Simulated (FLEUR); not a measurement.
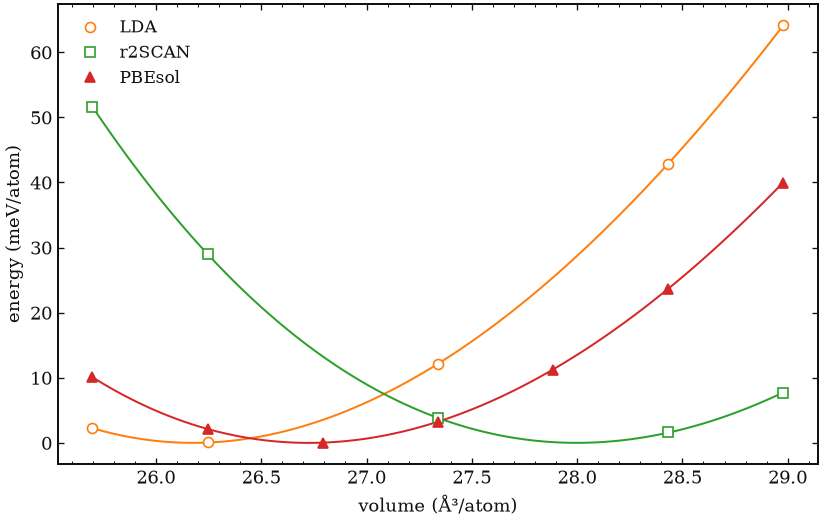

The picture above shows the energy against volume, with one curve for each functional, for LaP (space group Fm-3m).

How it was computed, with FLEUR MaX-R8.1 (later development tree): all-electron LAPW DFT, no spin polarisation; energies at scaled volumes of the given cell, shape and fractions fixed, counted from the fit's minimum, third-order Birch-Murnaghan fit. All runs: no spin polarisation.

k mesh 8×8×8; occupations Fermi–Dirac; smearing width 0.05 eV; potentials all electron.

Order the curves by fitted equilibrium volume, smallest first.

LDA 26.176, PBEsol 26.726, r2SCAN 27.998 Å³/atom.
